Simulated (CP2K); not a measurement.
**A series of single points on BAs**

System: BAs (2 atoms in the cell).
Method: Kohn-Sham DFT of a periodic cell, LDA, GTH-PADE with UZH-TZVP basis, no spin polarisation (CP2K 2026.2).

The 6 runs differ only in the geometry, by an even scaling of the cell at fixed fractional positions. The structure derives from an entry of the Crystallography Open Database.

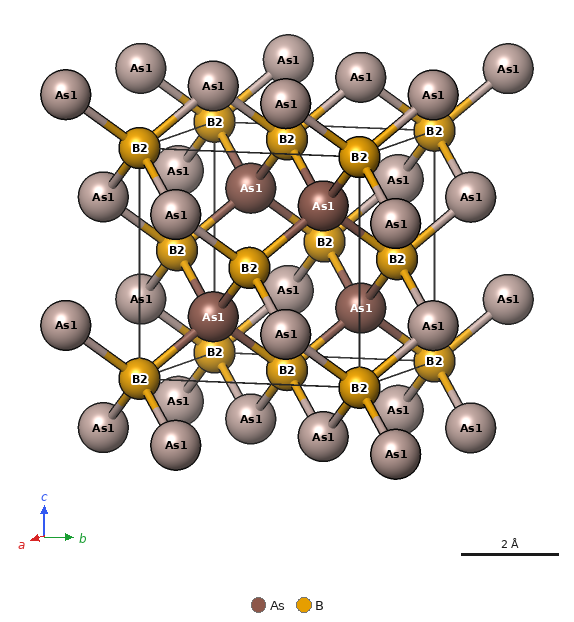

Figure 1. The structure of run 4 (ball-and-stick view of the cell 4 times as large as that of the calculation, set on its symmetry axes, seen slightly off an axis; neighbours outside the cell are drawn fainter; atoms are numbered from 1 in the order of the input).

## Input of run 4
```
&GLOBAL
  PROJECT bas_eos
  RUN_TYPE ENERGY_FORCE
  PRINT_LEVEL LOW
&END GLOBAL
&FORCE_EVAL
  METHOD QS
  STRESS_TENSOR ANALYTICAL
  &DFT
    BASIS_SET_FILE_NAME BASIS_MOLOPT_UZH
    POTENTIAL_FILE_NAME GTH_POTENTIALS
    WFN_RESTART_FILE_NAME previous-RESTART.kp
    &MGRID
      CUTOFF 450
      REL_CUTOFF 60
      NGRIDS 5
    &END MGRID
    &QS
      METHOD GPW
      EPS_DEFAULT 1.0E-9
    &END QS
    &KPOINTS
      SCHEME MONKHORST-PACK 10 10 10
      GAMMA_CENTERED T
      SYMMETRY T
      SYMMETRY_BACKEND SPGLIB
    &END KPOINTS
    &SCF
      SCF_GUESS RESTART
      EPS_SCF 1.0E-6
      MAX_SCF 100
      ADDED_MOS 10
      CHOLESKY OFF
      EPS_EIGVAL 1.0E-7
      &DIAGONALIZATION ON
        ALGORITHM STANDARD
      &END DIAGONALIZATION
      &MIXING ON
        METHOD BROYDEN_MIXING
        ALPHA 0.4
        BETA 1.5
        NBUFFER 8
      &END MIXING
      &SMEAR ON
        METHOD FERMI_DIRAC
        ELECTRONIC_TEMPERATURE 580.23
      &END SMEAR
    &END SCF
    &XC
      &XC_FUNCTIONAL
        &LDA_X
        &END LDA_X
        &LDA_C_PW
        &END LDA_C_PW
      &END XC_FUNCTIONAL
    &END XC
    &PRINT
      &KPOINTS ON
      &END KPOINTS
      &MULLIKEN ON
      &END MULLIKEN
      &MO ON
        ENERGIES T
        OCCUPATION_NUMBERS T
        &EACH
          QS_SCF 0
        &END EACH
        ADD_LAST NUMERIC
      &END MO
    &END PRINT
  &END DFT
  &SUBSYS
    &CELL
      ABC 3.4002196072 3.4002196072 3.4002196072
      ALPHA_BETA_GAMMA 59.9999999996 60.0000000003 60.0000000002
      PERIODIC XYZ
    &END CELL
    &COORD
      SCALED
      As  0.7500000000 0.7500000000 0.7500000000
      B   0.0000000000 0.0000000000 0.0000000000
    &END COORD
    &KIND As
      BASIS_SET TZVP-MOLOPT-PBE-GTH-q5
      POTENTIAL GTH-PADE-q5
    &END KIND
    &KIND B
      BASIS_SET TZVP-MOLOPT-PBE-GTH-q3
      POTENTIAL GTH-PADE-q3
    &END KIND
    &PRINT
      &ATOMIC_COORDINATES ON
      &END ATOMIC_COORDINATES
      &CELL ON
      &END CELL
    &END PRINT
  &END SUBSYS
  &PRINT
    &FORCES ON
    &END FORCES
    &STRESS_TENSOR ON
    &END STRESS_TENSOR
  &END PRINT
&END FORCE_EVAL
```

Command:
```bash
OMP_NUM_THREADS=1 cp2k.psmp -i bas_eos.inp -o bas_eos.out
```

Run 3 has the same physical settings and fractional positions; its lattice vectors (Å) are:
```
   3.355178    0.000000    0.000000
   1.677589    2.905670    0.000000
   1.677589    0.968557    2.739492
```

## Results, with one run withheld

| run | volume per atom (Å³) | free energy per atom, from the lowest run given (meV) | pressure (GPa) | gap on the mesh (eV) |
| --- | --- | --- | --- | --- |
| 1 | 12.809 | 5.32 | 4.80 | 1.14 |
| 2 | 13.081 | 0.00 | 1.51 | 1.15 |
| 3 | 13.354 | ? | ? | ? |
| 4 | 13.899 | 13.89 | −6.54 | 1.20 |
| 5 | 14.171 | 26.89 | −8.72 | 1.22 |
| 6 | 14.444 | 43.42 | −10.68 | 1.23 |

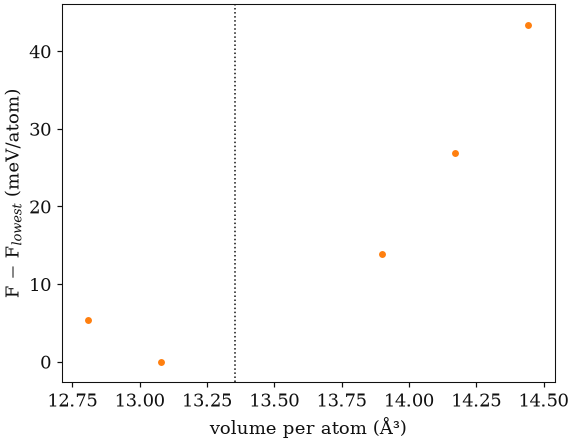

Figure 2. Free energy per atom of the runs given; the dotted line marks run 3.

Estimate the energy of run 3 from the others.

A cubic polynomial in V^(−2/3) (the Birch–Murnaghan form), fitted to the 5 runs given, misses them by at most 0.01 meV per atom. With x = V^(−2/3) − 0.17503 Å⁻², it reads F = 5.5766 − 3220.2 x + 4.1662e+05 x² + 96973 x³ (meV per atom). At run 3 it gives −0.01 meV per atom, and the run itself gives 0.01. The slope of the fit gives a pressure −dF/dV of −1.46 GPa there, and the run prints −1.45 GPa. The fit has its minimum at 13.217 Å³ per atom, where V d²F/dV² gives 144 GPa: the bulk modulus at this level, since symmetry fixes the shape and the positions. The gap on the mesh goes, without turning, from 1.14 eV in run 1 to 1.23 eV in run 6; run 3 has 1.17 eV. These are gaps of this functional on this mesh, which can miss the band edges; they aren't the measured gap.

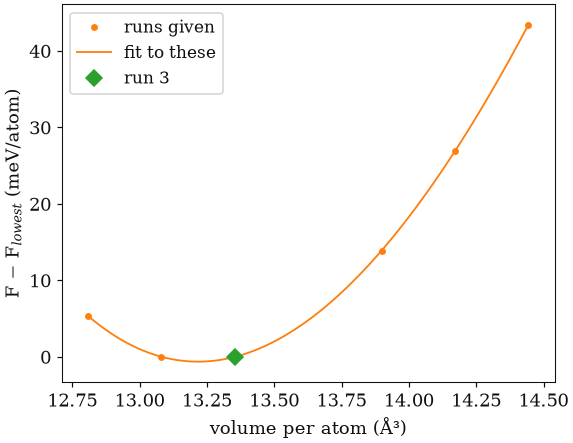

Figure 3. The fit and the withheld run.

## Some lines of the output (run 3)
```
[...]
 MO| Band gap:            0.170354 a.u.          4.635572 eV
 MO| Band gap:            0.203947 a.u.          5.549682 eV
 MO| Band gap:            0.203530 a.u.          5.538346 eV
 MO| Band gap:            0.191776 a.u.          5.218484 eV
 MO| Band gap:            0.185451 a.u.          5.046380 eV
 MO| Band gap:            0.201483 a.u.          5.482638 eV
 MO| Band gap:            0.203748 a.u.          5.544267 eV
 MO| Band gap:            0.205284 a.u.          5.586062 eV
 MO| Band gap:            0.207822 a.u.          5.655121 eV
 MO| Band gap:            0.195693 a.u.          5.325079 eV
 MO| Band gap:            0.185070 a.u.          5.036008 eV
 MO| Band gap:            0.205376 a.u.          5.588554 eV
 MO| Band gap:            0.201824 a.u.          5.491901 eV
 MO| Band gap:            0.234960 a.u.          6.393596 eV
```

Cost: 6 timed runs behind this (LDA single point; inputs of 2 atoms) needed 16 to 19 s of wall time each (median 17 s), on one thread of Arm Neoverse V2. The hosts were shared, so the times are rough.
